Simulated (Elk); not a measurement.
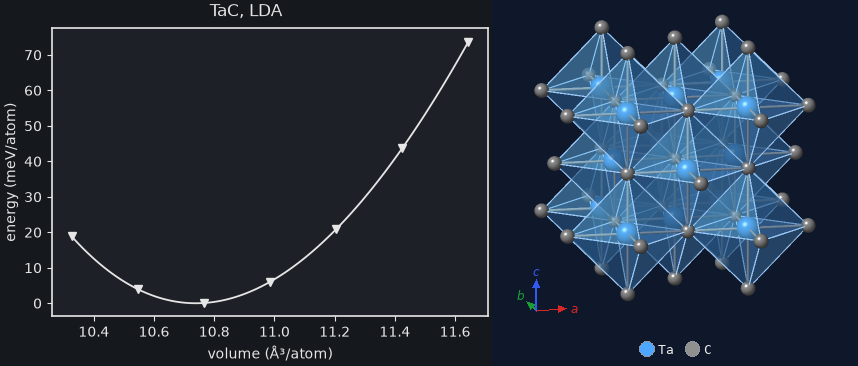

Plotted: energy against volume for TaC, space group Fm-3m (No. 225). The conventional cell is drawn beside the plot.

Structure:
```
Ta C
1.0
     0.00000    2.22300    2.22300
     2.22300    0.00000    2.22300
     2.22300    2.22300    0.00000
Ta C
1 1
Cartesian
  0.0000 0.0000 0.0000
  2.2230 2.2230 2.2230
```

Calculation (Elk 11.2.3 (patched build)): all-electron LAPW DFT, no spin polarisation; energies at scaled volumes of the given cell, shape and fractions fixed, counted from the fit's minimum, third-order Birch-Murnaghan fit. Level: LDA.

k mesh 10×10×10; occupations Fermi–Dirac; smearing width 0.05 eV; potentials APW+lo converged; program settings rgkmax 10.

This calculation gives: equilibrium volume 10.74 Å³/atom and bulk modulus 356 GPa.

Now Ta is replaced by W on all its sites, which gives WC in the same structure. Predict the effect.

The equilibrium volume falls from 10.74 to 10.09 Å³/atom (−6.1 %) and the bulk modulus rises from 356 to 404 GPa (+13 %).

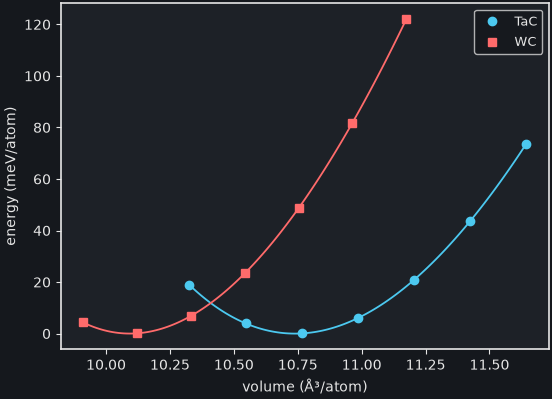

The two results together.

V0 and the bulk modulus come from third-order Birch–Murnaghan fits.

Of two timed runs behind this (LDA equation of state; inputs of 2 atoms), the shorter took 2.9 min of wall time and the longer 3.3 min, on 4 threads of Arm Neoverse V2 or Intel Xeon Platinum 8375C (Ice Lake). Launch command: `OMP_NUM_THREADS=4 elk`. The hosts were shared with other jobs.
